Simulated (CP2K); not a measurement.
System: zincblende HgS, space group F-43m, 2 atoms in the primitive cell. The cell is scaled uniformly. Computed with CP2K: LDA, GTH_POTENTIALS Hg GTH-PADE-q12, S GTH-PADE-q6; TZVP-MOLOPT-PBE-GTH basis, no spin polarisation, no spin-orbit coupling, 8×8×8 k mesh, Fermi-Dirac smearing of 0.1 eV.

At 25.05 Å³/atom the lowest conduction levels at the points plotted lie −0.67 eV (Γ), 1.40 eV (L), 3.12 eV (X) and 3.20 eV (K) above the valence top at Γ.

Q: How does each level move from 23.54 Å³/atom to 26.55 Å³/atom?

A: Γ falls by 0.15 eV, L falls by 0.04 eV, X goes from 3.09 through a maximum of 3.14 eV near 24.55 Å³/atom to 3.03 eV and K falls by 0.14 eV. Straight lines against ln V have slopes of −1.3 eV at Γ, −0.3 eV at L and −1.2 eV at K. No slope is given for X, where the curve bends too much. The lowest is the one at Γ, over the whole range.

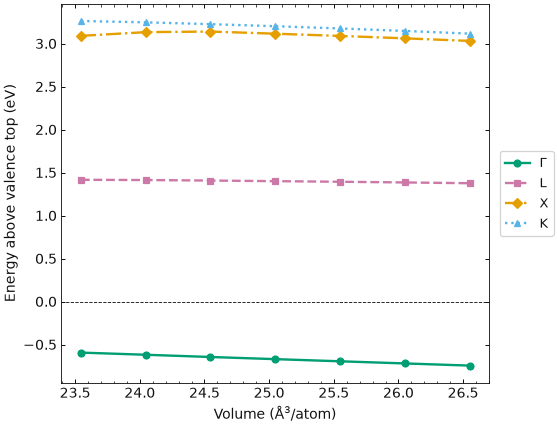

Lowest conduction level at each named k point, counted from the valence-band top at Γ. A negative value at Γ means that the s-like level, then filled, lies under the p-like triplet: the bands are inverted and there is no gap.

| volume | Γ (eV) | L (eV) | X (eV) | K (eV) |
| --- | --- | --- | --- | --- |
| 23.54 Å³/atom | −0.59 | 1.42 | 3.09 | 3.26 |
| 24.05 Å³/atom | −0.62 | 1.41 | 3.13 | 3.25 |
| 24.55 Å³/atom | −0.65 | 1.41 | 3.14 | 3.23 |
| 25.05 Å³/atom | −0.67 | 1.40 | 3.12 | 3.20 |
| 25.55 Å³/atom | −0.70 | 1.39 | 3.09 | 3.18 |
| 26.05 Å³/atom | −0.72 | 1.39 | 3.06 | 3.15 |
| 26.55 Å³/atom | −0.74 | 1.38 | 3.03 | 3.12 |

The basis of atomic orbitals isn't converged, which shifts gaps and empty levels. Spin-orbit coupling is left out, which matters for Hg. The usual form of HgS is cinnabar. Whether the bands of zincblende HgS are inverted is disputed; GW and measurements point to a positive gap.

Run times: 7 timed runs behind this (LDA single point; inputs of 2 atoms) needed 20 to 29 s of wall time each (median 22 s), on one thread of Arm Neoverse V1. Launch command: `OMP_NUM_THREADS=1 cp2k.psmp -i hgs_eos.inp -o hgs_eos.out`. The hosts were shared with other jobs.
